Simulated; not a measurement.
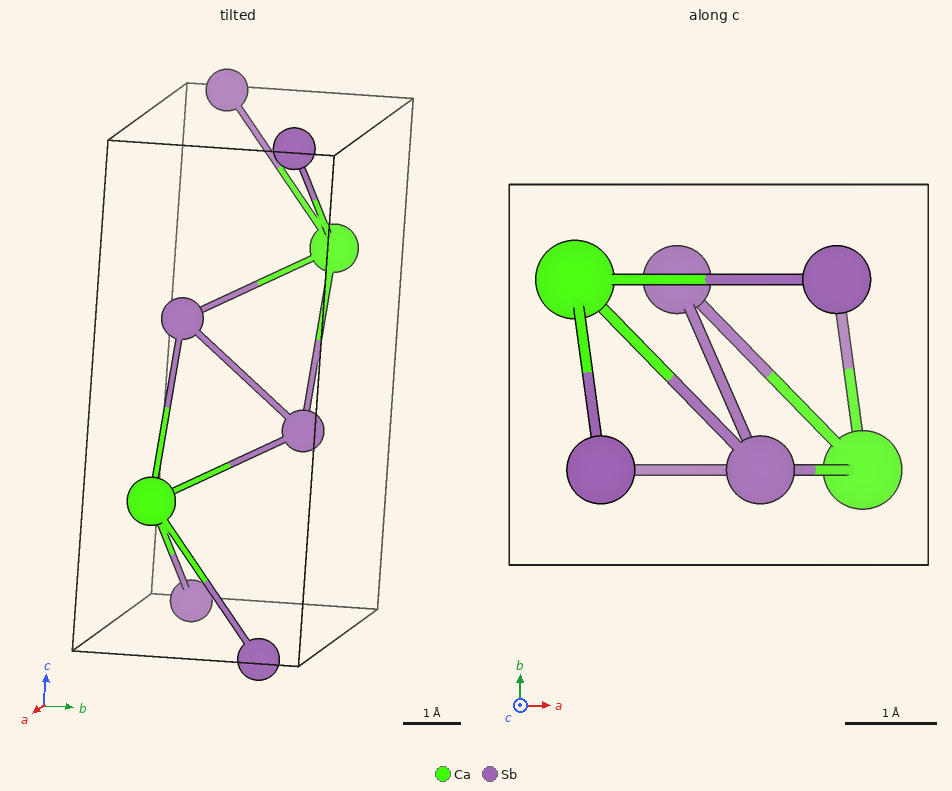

Figure: ball-and-stick view slightly off an axis and along the c axis. The conventional unit cell is outlined; an atom on or near a face, edge or corner is repeated at each equivalent position. Cell: a = 4.76 Å, b = 4.20 Å, c = 9.08 Å, α = 90.00°, β = 103.68°, γ = 90.00°.

Provenance: a structure listed in the Materials Project. Earlier steps of the study, as a rule a relaxation of our own, may have changed the cell and positions, so they can lie some per cent off the listed ones. It was run through an electronic-structure code as a DFT input.

What is this?

Answer. The structure is one of CaSb₂. It belongs to space group P2_1/m (No. 11) and has a primitive monoclinic lattice. One cell contains 2 Ca, 4 Sb, 6 atoms in all. Neighbours within bonding distance: Ca 9 and Sb 6 to 7 (mean 6.5).

Theory: DFT r2SCAN, scalar-relativistic, plane waves, PAW. Numerical settings: plane waves to 500 eV, k-points about 0.19 Å⁻¹ apart, Gaussian smearing of 0.1 eV, no spin polarisation.

Is it conducting or gapped at this level?

Answer. No gap: in this calculation bands cross the Fermi level.

List the Bader charges.

Answer. Ca +1.40 e; Sb -0.82 to -0.58 e.

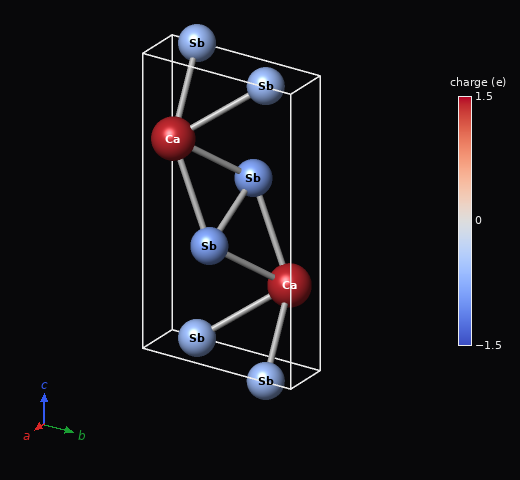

The atoms coloured by those charges. The run's cell of 6 atoms is drawn in a reduced setting, so axes and origin can differ from the first picture.

Can this geometry be taken as optimised?

Answer. Yes. All forces vanish to within 0.01 eV/Å. The pressure is 0.0 GPa, close to zero.

The r2SCAN single point behind this (6 atoms in its input) took 5.7 min of wall time on 2 threads of AMD EPYC (Zen 3), with a peak memory of 2.1 GiB. The command was `dft run input.yaml --threads 2 --pin off --max-ram 5120MiB --backend cpu --events-out ev --progress --plain --runs-dir out`. The host was shared with other jobs. The program was a development build.
